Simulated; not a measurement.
Given this structure:

```
In Sb
1.0
     4.58078    0.00000    0.00000
    -2.29039    3.96707    0.00000
     0.00000    0.00000   11.22057
In Sb
3 3
Direct
  0.00000 0.00000 0.00000
  0.66667 0.33333 0.33333
  0.33333 0.66667 0.66667
  0.33333 0.66667 0.93895
  0.00000 0.00000 0.27228
  0.66667 0.33333 0.60561
```

Question: Before looking at a picture, describe the arrangement of atoms.

Answer: The compound is InSb. The structure has R3m (No. 160) symmetry and a rhombohedral (trigonal R) lattice. With Z = 3, the cell contains 3 In, 3 Sb. Each In atom has four Sb in a distorted tetrahedral arrangement at 2.73 to 3.06 Å around it. The neighbours of Sb are four In in a distorted tetrahedral arrangement at 2.73 to 3.06 Å. The bonds build a three-dimensional framework.

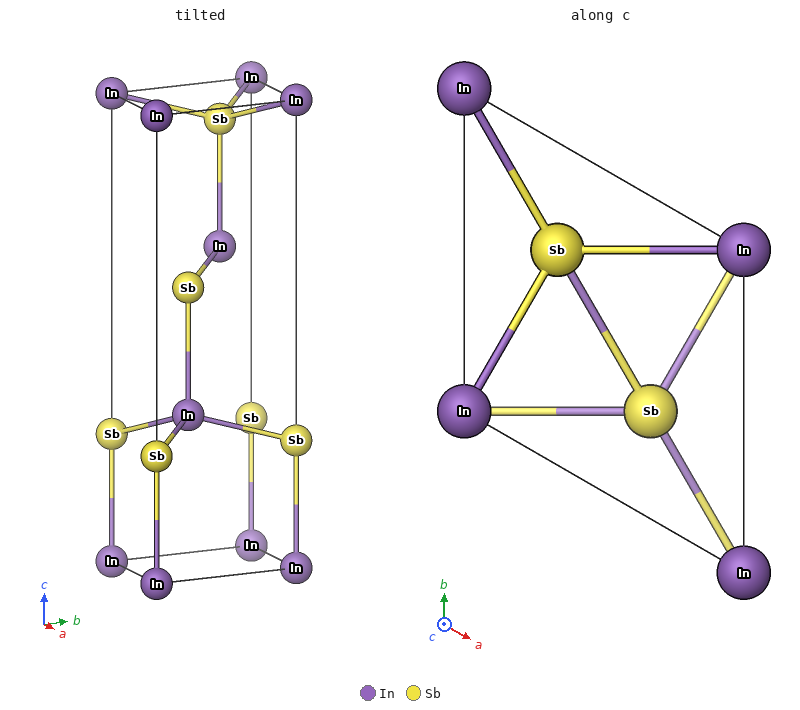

View slightly off an axis and along the c axis, drawn as a ball-and-stick model. The conventional unit cell is drawn as a box.

The structure was taken from a structure as deposited in the Crystallography Open Database. The cell was then strained or its atoms displaced on purpose. An electronic-structure calculation with the program was run on it.

At this level of theory the cell isn't at rest (compressed, at 4 GPa and force components up to 0.7 eV/Å), so its distances can differ from those at equilibrium, the more so the softer the solid.

Timing: the PBE single point behind this (2 atoms in its input) took 4.7 s (wall time) on one thread of Intel Xeon 6975P-C (Granite Rapids), with a peak memory of 0.43 GiB. The command was `dft run input.yaml --threads 1 --pin off --max-ram 2560MiB --backend cpu --events-out ev --progress --plain --runs-dir out`. The host was shared with other jobs. The program was a development build.
